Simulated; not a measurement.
**Run report: AlN, single-point calculation**

System: AlN (P6₃mc, 4 atoms in the cell).
Method: DFT r2SCAN, scalar-relativistic, plane waves, PAW, no spin polarisation.

The structure was made by swapping elements on the sites of another compound; it need not be a known phase. It belongs to a series of runs on one base structure; here: Ga -> Al on all its sites. Figures and captions count atoms from 1; the log counts them from 0 in places.

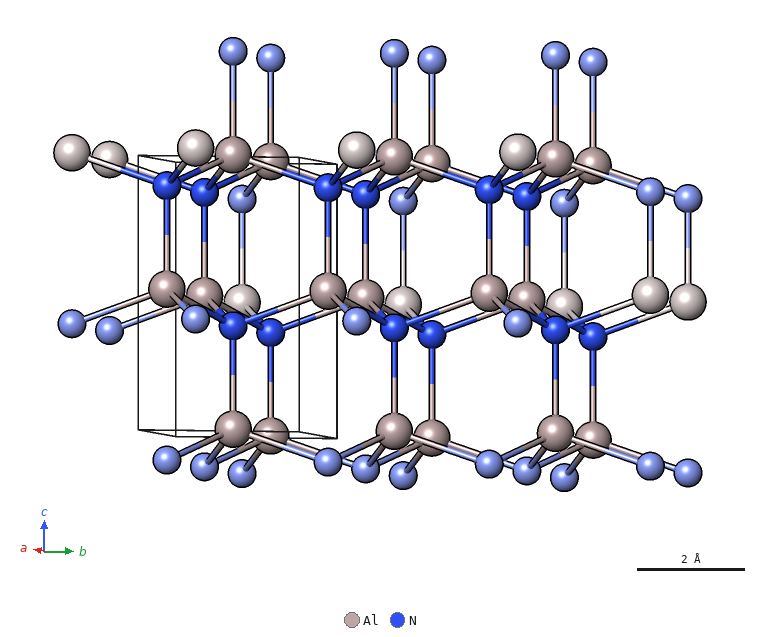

The input geometry (ball-and-stick view of the cell of the calculation, repeated 2 × 3 × 1, seen at an oblique angle; neighbours outside the cell are drawn fainter). Near neighbours in the crystal (not all of them lie inside the picture): Al has 4 N at 1.94 to 1.95 Å; N has 4 Al at 1.94 to 1.95 Å.

**Key numbers**

- outcome: converged
- space group (tolerance 0.01 Å): P6₃mc (186)
- electrons treated: 16
- free energy: −1856.8014 eV
- Fermi energy: 8.130 eV
- gap on the k-point mesh: 4.27 eV
- pressure: −14.17 GPa
- largest force (length of the vector): 0.125 eV/Å
- hardware: 1 thread of Oxide Virtual Turin-like (Zen 5), 32 GiB of memory available, shared host
- wall time: 2.5 s
- peak memory: 0.43 GiB

The cell is under a tension of 14.2 GPa at this level, so it is not at its volume of zero pressure.

**Input file**
```yaml
crystal:
  lattice:
    - [3.172613253, 0.0, 0.0]
    - [-1.5863066265, 2.7475636735, 0.0]
    - [0.0, 0.0, 5.1665105932]
  atoms:
    - { symbol: Al, position: [0.6666666667, 0.3333333333, 0.4991072756] }
    - { symbol: Al, position: [0.3333333333, 0.6666666667, 0.9991072756] }
    - { symbol: "N", position: [0.6666666667, 0.3333333333, 0.8758927244] }
    - { symbol: "N", position: [0.3333333333, 0.6666666667, 0.3758927244] }
basis:
  ecutwfc: 500
kpoints:
  mp_grid: { grid: [6, 6, 4] }
hamiltonian:
  xc: r2scan
scf:
  occupations: { method: gaussian, width: 0.1 }
output:
  forces: true
  stress: true
  eigenvalues: true
```

Command:
```bash
dft run input.yaml --threads 1 --pin off --max-ram 2560MiB --backend cpu --events-out ev --progress --plain --runs-dir out
```

**What the program printed**
```
Engine: dft, x86_64-unknown-linux-gnu
Pseudopotentials: kind: paw
Pseudopotential: Al, paw, valence charge 3, recommended cutoff 500 eV (meta_gga), Al.paw
Pseudopotential: N, paw, valence charge 5, recommended cutoff 500 eV (meta_gga), N.paw
Functional definition: r2SCAN
  parameter k0 = 0.174
  parameter k1 = 0.065
  parameter a1 = 4.9479
  exchange = r2scan_x(k0 = k0, k1 = k1, a1 = a1)
  correlation = r2scan_c
Crystal: 4 atoms, lattice volume = 45.036 Å³
Basis set: ecut = 500 eV, 1105 PW (Γ), exchange–correlation on 96×96×160 points (64 copies of the dense FFT grid, shifted against one another)
Bands: 12, of which v1, the nominal top of the filled ones, is band 8 counted from 1 (7 counted from 0)
Symmetry: 12 space group operations
Space group: P63mc (ITA 186), of the structure as read, at distance tolerance 3.6e-5 Å
k-points: 21 of 144 (time reversal used)
Non-local potential: Al, projectors of the file, l = 0: 2, l = 1: 2, l = 2: 1
Non-local potential: N, projectors of the file, l = 0: 2, l = 1: 2, l = 2: 1
PAW form: soft (Blöchl's): semilocal exchange-correlation on the pseudo side does not see the compensation charge
PAW frozen core: Al, regenerated for the run's functional (the file was generated under x = pbe(κ = 0.804, μ = 0.2195149727645171), c = pbe(β = 0.06672455060314922))
PAW frozen core: N, regenerated for the run's functional (the file was generated under x = pbe(κ = 0.804, μ = 0.2195149727645171), c = pbe(β = 0.06672455060314922))
PAW one-centre angular grid: Al, 302 points (default); XC on 160 Gauss nodes
PAW one-centre angular grid: N, 302 points (default); XC on 160 Gauss nodes
Initial density: superposition of atomic densities (neutral atoms: chi_scale 0, normalization atom), corrected by the library's trained network
Initial wavefunctions: pseudopotential atomic-orbital guess
Functional: x = r2scan, c = r2scan; τ floored in thin density (d = 2e-4 eV/Å³)
SCF iter   1: F=—  HF=-1856.677099 eV  |F-HF|=—  |Δ(HF+E_count)|=         —  Δρ=6.53e-3  dr2=1.97e-2  dr2_τ=2.54e-1  ethr=1.77e-3  ⟨swp⟩=5.3  Hψ=1597  notcnv=0
preconditioner: auto → none  [insulator: Δε(μ)=4.192 eV  Ē_g=13.586 eV  σ=0.100 eV  W_gap=1.00  n_scr=8 (ndim 8)  ℏωp=22.1 eV  f_vac=0.000  D(μ)=0.00/eV (n_scr^D=0)  ε∞_Penn≈3.7]
SCF iter   2: F=—  HF=-1856.801812 eV  |F-HF|=—  |Δ(HF+E_count)|=   1.25e-1  Δρ=4.47e-3  dr2=3.99e-3  dr2_τ=3.66e-4  ethr=1.23e-4  ⟨swp⟩=2.0  Hψ=672  notcnv=0
SCF iter   3: F=—  HF=-1856.801430 eV  |F-HF|=—  |Δ(HF+E_count)|=   3.82e-4  Δρ=8.91e-4  dr2=3.13e-4  dr2_τ=8.47e-5  ethr=2.49e-5  ⟨swp⟩=1.0  Hψ=252  notcnv=0
SCF iter   4: F=—  HF=-1856.801383 eV  |F-HF|=—  |Δ(HF+E_count)|=   4.71e-5  Δρ=2.64e-4  dr2=3.60e-5  dr2_τ=1.87e-6  ethr=1.96e-6  ⟨swp⟩=2.0  Hψ=396  notcnv=0
SCF iter   5: F=—  HF=-1856.801375 eV  |F-HF|=—  |Δ(HF+E_count)|=   7.83e-6  Δρ=2.27e-5  dr2=1.45e-7  dr2_τ=5.50e-8  ethr=2.25e-7  ⟨swp⟩=2.1  Hψ=375  notcnv=0
SCF iter   6: F=-1856.801375 eV  HF=-1856.801375 eV  |F-HF|=2.78e-9  |Δ(HF+E_count)|=   1.73e-7  Δρ=8.85e-6  dr2=3.90e-8  dr2_τ=1.16e-9  ethr=6.25e-10  ⟨swp⟩=5.4  Hψ=1259  notcnv=0
SCF 1 converged in 6 iterations: F = -1856.801375 eV  dr2 = 3.90e-8
  greatest PAW one-centre occupation: 0.789 electrons in one spin orbital (limit 2), on the N atom at site 3 (counted from 0), in its partial waves of l = 0
```

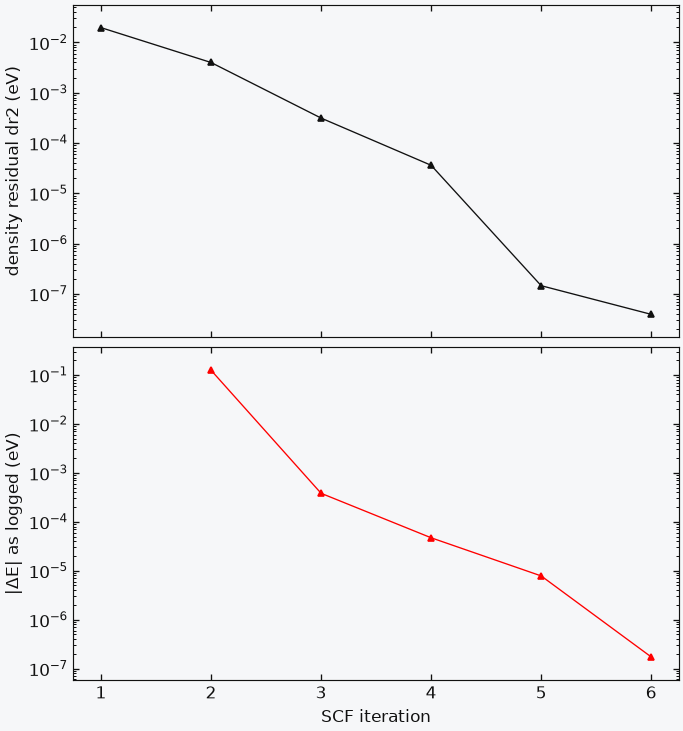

Convergence of the self-consistent field: density residual dr2 and size of the energy change against the SCF iteration. The residual falls at every step.

```
SCF converged after 6 iterations
Free energy (F): -1856.801375 eV
Harris-Foulkes:  -1856.801375 eV  (|F-HF|=2.78e-9)
Internal energy: -1856.801375 eV  (E = F + TS)
E sigma→0 (E₀):  -1856.801375 eV
Fermi energy:    8.130136 eV
--- Per-component energies (eV) ---
  E_band       = 12.784760
  E_kinetic    = 314.412915
  E_local      = -462.743452  (includes V_loc(G=0)·N_el)
  E_nonlocal   = 107.101585
  E_hartree    = 161.403258
  E_xc         = -195.684933
  E_vxc        = -235.674702  (∫ρ·V_xc dr)
  E_paw        = -1203.866623  (= ΣΔE_a)
  E_vpaw       = -45.873955  (= ΣTr[D̂ρ^β])
  E_aug_tail   = 0.000036  (compensation charges beyond the density's cutoff)
  E_vtau       = 12.760061  (kinetic-family band-sum trace: ∫τ·v_τ [+ j·A + Jᵃ·Aᵃ] dr)
  E_ewald      = -577.244816
  E_core_change = -0.179345  (= ΣΔE_core)
  E_smearing   = -0.000000  (= −TS)
  E_closure    = -0.000000  (closes the sum)
  Σ components = -1856.801375   (vs F -1856.801375, Δ=0.00e0)
--- Forces (eV/Å), atoms counted from 1 ---
  atom   1  Al     0.00000000     0.00000000    -0.12475016
  atom   2  Al    -0.00000000    -0.00000000    -0.12475016
  atom   3  N      0.00000000     0.00000000     0.12478620
  atom   4  N     -0.00000000    -0.00000000     0.12478620
  max |Σ_I F_I| component: 7.21e-5 eV/Å
--- Stress (GPa, compression-positive) ---
      -13.267191       0.000000      -0.000000
        0.000000     -13.267191      -0.000000
       -0.000000      -0.000000     -15.982269
  P = ⅓ Tr σ = -14.1722 GPa (-141.722 kbar)
--- Band table (eV; the first three rows and the last of 21) ---
  k-point 0: bands = ["-9.3963", "-7.5727", "0.3292", "5.3689", "5.3689", "5.9698", "5.9698", "5.9945", "10.2658", "13.0788", "16.9178", "17.7400"]
  k-point 1: bands = ["-9.1866", "-7.9217", "1.0419", "4.8156", "5.4528", "5.4528", "5.8777", "5.8777", "11.2638", "13.1376", "16.6063", "17.7133"]
  k-point 2: bands = ["-8.6186", "-8.6186", "2.7743", "2.7743", "5.6611", "5.6611", "5.6611", "5.6611", "12.6695", "12.6695", "16.6893", "16.6893"]
  k-point 20: bands = ["-7.1578", "-7.1578", "1.4995", "1.4995", "2.4904", "2.4904", "5.2412", "5.2412", "13.8841", "13.8841", "14.2143", "14.2143"]
```

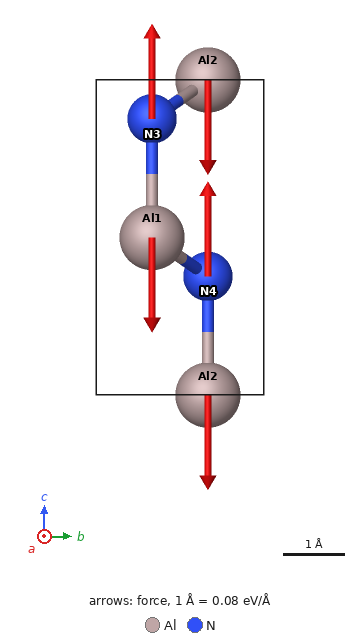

Forces on the atoms as red arrows (ball-and-stick view of the cell of the calculation, along the a axis; atoms are numbered from 1 in the order of the input). The largest act on N3, N4 (0.12 eV/Å); Al1, Al2 (0.12 eV/Å). The geometry is not a stationary point of this energy.

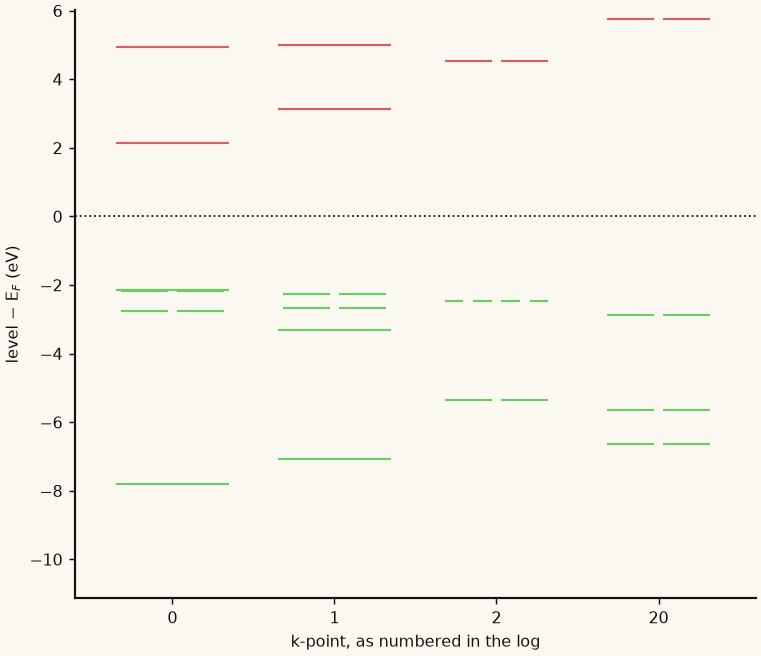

Kohn–Sham levels near the Fermi level (dotted) at the few k-points that the log prints; levels within 0.02 eV of each other stand side by side. Among these points the highest filled and lowest empty levels are 4.27 eV apart, which is the gap on the mesh.
